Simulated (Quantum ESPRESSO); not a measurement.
## Fields calculation of Mo

System: Mo (Im-3m, 1 atom in the cell).
Method: Kohn-Sham DFT of a periodic cell, EV93, spin-orbit coupling, PseudoDojo 0.4 FR PBE stringent (Quantum ESPRESSO 7.5).

The structure derives from a Materials Project entry.

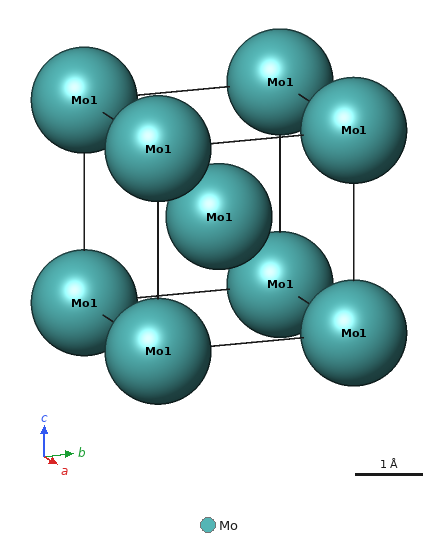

Fig. 1: The structure (spheres-only view of the cell 2 times as large as that of the calculation, set on its symmetry axes, seen slightly off an axis; atoms are numbered from 1 in the order of the input). An atom can appear more than once, as a periodic image.

### The input
```
&CONTROL
  calculation = 'scf'
  prefix = 'pwscf'
  outdir = './tmp'
  pseudo_dir = './pseudo'
  tprnfor = .true.
  tstress = .true.
  disk_io = 'low'
/
&SYSTEM
  ibrav = 0
  nat = 1
  ntyp = 1
  ecutwfc = 80
  nbnd = 32
  input_dft = 'ev93'
  occupations = 'tetrahedra_opt'
  noncolin = .true.
  lspinorb = .true.
  starting_magnetization(1) = 0.0714
  angle1(1) = 90
  angle2(1) = 0
  tot_charge = -1
/
&ELECTRONS
  conv_thr = 2d-10
  electron_maxstep = 120
  mixing_beta = 0.3
/
ATOMIC_SPECIES
Mo    95.9500 Mo.upf
CELL_PARAMETERS angstrom
  -1.5838089719    1.5838089719    1.5838089719
   1.5838089719   -1.5838089719    1.5838089719
   1.5838089719    1.5838089719   -1.5838089719
ATOMIC_POSITIONS crystal
Mo     0.0000000000    0.0000000000    0.0000000000
K_POINTS automatic
12 12 12 0 0 0
```

### File pp_density.in
```
&INPUTPP
  prefix = 'pwscf'
  outdir = './tmp'
  filplot = 'density.dat'
  plot_num = 0
/
&PLOT
  nfile = 1
  filepp(1) = 'density.dat'
  iflag = 3
  output_format = 6
  fileout = 'density.cube'
/
```

### File pp_potential.in
```
&INPUTPP
  prefix = 'pwscf'
  outdir = './tmp'
  filplot = 'potential.dat'
  plot_num = 11
/
&PLOT
  nfile = 1
  filepp(1) = 'potential.dat'
  iflag = 3
  output_format = 6
  fileout = 'potential.cube'
/
```

Run on 1 thread of AMD EPYC (Zen 3), 24 GiB of memory available, shared host.

Launch command:
```bash
OMP_NUM_THREADS=1 pw.x -in pw.in > pw.out
OMP_NUM_THREADS=1 pp.x -in pp_density.in > pp_density.out
OMP_NUM_THREADS=1 pp.x -in pp_potential.in > pp_potential.out
```

### Log
```
This program is part of the open-source Quantum ESPRESSO suite
     for quantum simulation of materials; please cite
         "P. Giannozzi et al., J. Phys.:Condens. Matter 21 395502 (2009);
         "P. Giannozzi et al., J. Phys.:Condens. Matter 29 465901 (2017);
         "P. Giannozzi et al., J. Chem. Phys. 152 154105 (2020);
          URL
     in publications or presentations arising from this work. More details at

     Message from routine iosys:
     BEWARE:  force calculation with tetrahedra (not recommanded)
     Message from routine iosys:
     BEWARE: stress calculation with tetrahedra (not recommanded)

     IMPORTANT: XC functional enforced from input :
     Exchange-correlation= EV93
                           (   1   4  25   0   0   0   0)
     Any further DFT definition will be discarded
     Please, verify this is what you really want

     Fixed quantization axis for GGA:     1.000000    0.000000    0.000000
     Message from routine setup:
     using ibrav=0 with symmetry is DISCOURAGED, use correct ibrav instead
     [opt_tetra]  Optimized tetrahedron method is used.

     G-vector sticks info
     --------------------
     sticks:   dense  smooth     PW     G-vecs:    dense   smooth      PW
     Sum         645     645    229                10425    10425    2243

     Using Slab Decomposition

     bravais-lattice index     =            0
     lattice parameter (alat)  =       5.1840  a.u.
     unit-cell volume          =     107.2420 (a.u.)^3
     number of atoms/cell      =            1
     number of atomic types    =            1
     number of electrons       =        15.00
     number of Kohn-Sham states=           32
     kinetic-energy cutoff     =      80.0000  Ry
     charge density cutoff     =     320.0000  Ry
     scf convergence threshold =      2.0E-10
     mixing beta               =       0.3000
     number of iterations used =            8  plain     mixing
     Exchange-correlation= EV93
                           (   1   4  25   0   0   0   0)
     Noncollinear calculation with spin-orbit

     celldm(1)=   5.183968  celldm(2)=   0.000000  celldm(3)=   0.000000
     celldm(4)=   0.000000  celldm(5)=   0.000000  celldm(6)=   0.000000

     crystal axes: (cart. coord. in units of alat)
               a(1) = (  -0.577350   0.577350   0.577350 )
               a(2) = (   0.577350  -0.577350   0.577350 )
               a(3) = (   0.577350   0.577350  -0.577350 )

     reciprocal axes: (cart. coord. in units 2 pi/alat)
               b(1) = ( -0.000000  0.866025  0.866025 )
               b(2) = (  0.866025 -0.000000  0.866025 )
               b(3) = (  0.866025  0.866025  0.000000 )

     PseudoPot. # 1 for Mo read from file:
     Mo.upf
     Pseudo is Norm-conserving + core correction, Zval = 14.0
     Generated using ONCVPSP code by D. R. Hamann
     Using radial grid of 1640 points, 10 beta functions with:
                l(1) =   0
                l(2) =   0
                l(3) =   1
                l(4) =   1
                l(5) =   1
                l(6) =   1
                l(7) =   2
                l(8) =   2
                l(9) =   2
               l(10) =   2

     atomic species   valence    mass     pseudopotential
     Mo               14.00    95.95000     Mo( 1.00)

     16 Sym. Ops., with inversion, found

   Cartesian axes

     site n.     atom                  positions (alat units)
         1        Mo     tau(   1) = (   0.0000000   0.0000000   0.0000000  )

     number of k points=   163 (tetrahedron method)

     Number of k-points >= 100: set verbosity='high' to print them.

     Dense  grid:    10425 G-vectors     FFT dimensions: (  30,  30,  30)

     Generating pointlists ...
     new r_m :   0.4125 (alat units)  2.1384 (a.u.) for type    1

     Initial potential from superposition of free atoms

     starting charge      13.9986, renormalised to      15.0000

 ==============================================================================
     atom number    1 relative position :    0.0000   0.0000   0.0000
     charge :    13.028251  (integrated on a sphere of radius 0.412)
     magnetization :          0.930217    0.000000    0.000000
     magnetization/charge:    0.071400    0.000000    0.000000
     polar coord.: r, theta, phi [deg] :     0.930217   90.000000    0.000000

 ==============================================================================
     Starting wfcs are   20 randomized atomic wfcs +   12 random wfcs

     Self-consistent Calculation

     iteration #  1     ecut=    80.00 Ry     beta= 0.30
     Davidson diagonalization with overlap
     ethr =  1.00E-02,  avg # of iterations =  6.1

     total energy              =    -139.42686039 Ry
     estimated scf accuracy    <       0.52744613 Ry

     total magnetization       =     0.31    -0.00    -0.00 Bohr mag/cell
     absolute magnetization    =     0.31 Bohr mag/cell

     iteration #  2     ecut=    80.00 Ry     beta= 0.30
     Davidson diagonalization with overlap
     ethr =  3.52E-03,  avg # of iterations =  1.0

     total energy              =    -139.40505925 Ry
     estimated scf accuracy    <       0.10706131 Ry

     total magnetization       =     0.28     0.00    -0.00 Bohr mag/cell
     absolute magnetization    =     0.28 Bohr mag/cell

     iteration #  3     ecut=    80.00 Ry     beta= 0.30
     Davidson diagonalization with overlap
     ethr =  7.14E-04,  avg # of iterations =  2.1

     total energy              =    -139.42927598 Ry
     estimated scf accuracy    <       0.00291800 Ry

     total magnetization       =     0.22     0.00     0.00 Bohr mag/cell
     absolute magnetization    =     0.22 Bohr mag/cell

     iteration #  4     ecut=    80.00 Ry     beta= 0.30
     Davidson diagonalization with overlap
     ethr =  1.95E-05,  avg # of iterations =  4.6

     total energy              =    -139.42918981 Ry
     estimated scf accuracy    <       0.00434158 Ry

     total magnetization       =     0.08    -0.00    -0.00 Bohr mag/cell
     absolute magnetization    =     0.08 Bohr mag/cell

     iteration #  5     ecut=    80.00 Ry     beta= 0.30
     Davidson diagonalization with overlap
     ethr =  1.95E-05,  avg # of iterations =  2.0

     total energy              =    -139.42994000 Ry
     estimated scf accuracy    <       0.00004861 Ry

     total magnetization       =     0.07    -0.00     0.00 Bohr mag/cell
     absolute magnetization    =     0.07 Bohr mag/cell

     iteration #  6     ecut=    80.00 Ry     beta= 0.30
     Davidson diagonalization with overlap
     c_bands:  1 eigenvalues not converged
     c_bands:  2 eigenvalues not converged
     ethr =  3.24E-07,  avg # of iterations =  3.3

     total energy              =    -139.43015785 Ry
     estimated scf accuracy    <       0.00006009 Ry

     total magnetization       =    -0.02    -0.00     0.00 Bohr mag/cell
     absolute magnetization    =     0.02 Bohr mag/cell

     iteration #  7     ecut=    80.00 Ry     beta= 0.30
     Davidson diagonalization with overlap
     ethr =  3.24E-07,  avg # of iterations =  2.0

     total energy              =    -139.43020220 Ry
     estimated scf accuracy    <       0.00002037 Ry

     total magnetization       =     0.01    -0.00    -0.00 Bohr mag/cell
     absolute magnetization    =     0.01 Bohr mag/cell

     iteration #  8     ecut=    80.00 Ry     beta= 0.30
     Davidson diagonalization with overlap
     ethr =  1.36E-07,  avg # of iterations =  2.0

     total energy              =    -139.43021350 Ry
     estimated scf accuracy    <       0.00000021 Ry

     total magnetization       =    -0.00     0.00    -0.00 Bohr mag/cell
     absolute magnetization    =     0.00 Bohr mag/cell

     iteration #  9     ecut=    80.00 Ry     beta= 0.30
     Davidson diagonalization with overlap
     ethr =  1.42E-09,  avg # of iterations =  2.0

     total energy              =    -139.43021361 Ry
     estimated scf accuracy    <       0.00000003 Ry

     total magnetization       =     0.00     0.00     0.00 Bohr mag/cell
     absolute magnetization    =     0.00 Bohr mag/cell

     iteration # 10     ecut=    80.00 Ry     beta= 0.30
     Davidson diagonalization with overlap
     ethr =  1.70E-10,  avg # of iterations =  2.0

     total energy              =    -139.43021365 Ry
     estimated scf accuracy    <          2.1E-09 Ry

     total magnetization       =     0.00    -0.00    -0.00 Bohr mag/cell
     absolute magnetization    =     0.00 Bohr mag/cell

     iteration # 11     ecut=    80.00 Ry     beta= 0.30
     Davidson diagonalization with overlap
     ethr =  1.38E-11,  avg # of iterations =  2.0

     total energy              =    -139.43021365 Ry
     estimated scf accuracy    <          2.8E-10 Ry

     total magnetization       =     0.00     0.00    -0.00 Bohr mag/cell
     absolute magnetization    =     0.00 Bohr mag/cell

     iteration # 12     ecut=    80.00 Ry     beta= 0.30
     Davidson diagonalization with overlap
     ethr =  1.88E-12,  avg # of iterations =  2.0

     total energy              =    -139.43021365 Ry
     estimated scf accuracy    <          2.2E-10 Ry

     total magnetization       =    -0.00    -0.00    -0.00 Bohr mag/cell
     absolute magnetization    =     0.00 Bohr mag/cell

     iteration # 13     ecut=    80.00 Ry     beta= 0.30
     Davidson diagonalization with overlap
     ethr =  1.48E-12,  avg # of iterations =  2.0

 ==============================================================================
     atom number    1 relative position :    0.0000   0.0000   0.0000
     charge :    12.441802  (integrated on a sphere of radius 0.412)
     magnetization :         -0.000000   -0.000000    0.000000
     magnetization/charge:   -0.000000   -0.000000    0.000000
     polar coord.: r, theta, phi [deg] :     0.000000   90.000000 -180.000000

 ==============================================================================

     End of self-consistent calculation

     Number of k-points >= 100: set verbosity='high' to print the bands.

     the Fermi energy is    22.4507 ev

!    total energy              =    -139.43021365 Ry
     estimated scf accuracy    <          3.2E-12 Ry

     The total energy is the sum of the following terms:
     one-electron contribution =     -16.99074691 Ry
     hartree contribution      =      19.02180797 Ry
     xc contribution           =     -22.30022359 Ry
     ewald contribution        =    -119.16105111 Ry

     total magnetization       =    -0.00     0.00     0.00 Bohr mag/cell
     absolute magnetization    =     0.00 Bohr mag/cell

     convergence has been achieved in  13 iterations

     Forces acting on atoms (cartesian axes, Ry/au):

     atom    1 type  1   force =     0.00000000    0.00000000    0.00000000

     Total force =     0.000000     Total SCF correction =     0.000000

     Computing stress (Cartesian axis) and pressure

          total   stress  (Ry/bohr**3)                   (kbar)     P=     2787.10
   0.01898249  -0.00000000  -0.00000000         2792.42       -0.00       -0.00
  -0.00000000   0.01892822  -0.00000000           -0.00     2784.44       -0.00
  -0.00000000  -0.00000000   0.01892822           -0.00       -0.00     2784.44

=------------------------------------------------------------------------------=
   JOB DONE.
=------------------------------------------------------------------------------=
```

### File pp_density.out
```
This program is part of the open-source Quantum ESPRESSO suite
     for quantum simulation of materials; please cite
         "P. Giannozzi et al., J. Phys.:Condens. Matter 21 395502 (2009);
         "P. Giannozzi et al., J. Phys.:Condens. Matter 29 465901 (2017);
         "P. Giannozzi et al., J. Chem. Phys. 152 154105 (2020);
          URL
     in publications or presentations arising from this work. More details at

     ./tmp/pwscf.save/

     IMPORTANT: XC functional enforced from input :
     Exchange-correlation= EV93
                           (   1   4  25   0   0   0   0)
     Any further DFT definition will be discarded
     Please, verify this is what you really want

     G-vector sticks info
     --------------------
     sticks:   dense  smooth     PW     G-vecs:    dense   smooth      PW
     Sum         645     645    229                10425    10425    2243

     Using Slab Decomposition

     Calling punch_plot, plot_num =   0
     Writing data to file  density.dat
     Reading data from file  density.dat

     Writing data to be plotted to file density.cube
     Plot Type: 3D                     Output format: Gaussian cube

=------------------------------------------------------------------------------=
   JOB DONE.
=------------------------------------------------------------------------------=
```

### File pp_potential.out
```
This program is part of the open-source Quantum ESPRESSO suite
     for quantum simulation of materials; please cite
         "P. Giannozzi et al., J. Phys.:Condens. Matter 21 395502 (2009);
         "P. Giannozzi et al., J. Phys.:Condens. Matter 29 465901 (2017);
         "P. Giannozzi et al., J. Chem. Phys. 152 154105 (2020);
          URL
     in publications or presentations arising from this work. More details at

     ./tmp/pwscf.save/

     IMPORTANT: XC functional enforced from input :
     Exchange-correlation= EV93
                           (   1   4  25   0   0   0   0)
     Any further DFT definition will be discarded
     Please, verify this is what you really want

     G-vector sticks info
     --------------------
     sticks:   dense  smooth     PW     G-vecs:    dense   smooth      PW
     Sum         645     645    229                10425    10425    2243

     Using Slab Decomposition

     Calling punch_plot, plot_num =  11
     Writing data to file  potential.dat
     Reading data from file  potential.dat

     Writing data to be plotted to file potential.cube
     Plot Type: 3D                     Output format: Gaussian cube

=------------------------------------------------------------------------------=
   JOB DONE.
=------------------------------------------------------------------------------=
```

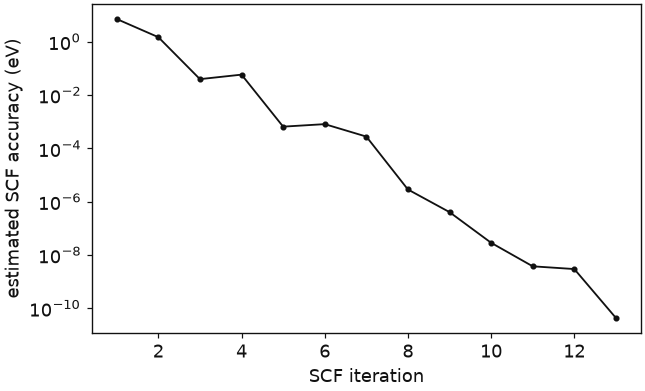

Fig. 2: Convergence of the self-consistent field: estimated SCF accuracy against the iteration. The field takes 13 iterations in all.

### Key numbers

| quantity | value |
| --- | --- |
| outcome | converged |
| space group (tolerance 0.01 Å) | Im-3m (229) |
| electrons treated | 15 |
| free energy | −1897.0447 eV |
| Fermi energy | 22.451 eV |
| gap on the k-point mesh | none (metallic) |
| net moment of the cell | 0.00 μB |
| integrated absolute moment | 0.00 μB |
| pressure | 278.71 GPa |
| largest force (length of the vector) | under 0.001 eV/Å |
| wall time | 3.5 min |
| peak memory | 0.26 GiB |

Settings noted for this run: smearing set to tetrahedra_opt (from cold); width removed; tot_charge set to -1.0. Further notes kept with the run: potentials made for another functional. Notes on the run: BEWARE:  force calculation with tetrahedra (not recommanded); BEWARE: stress calculation with tetrahedra (not recommanded). Points of doubt noted for this run: potentials made for another functional. The cell is charged and computed with a neutralising background, so its energy and pressure depend on the cell and aren't those of a real crystal. The cell is under a pressure of 279 GPa at this level, so it is not at its volume of zero pressure.
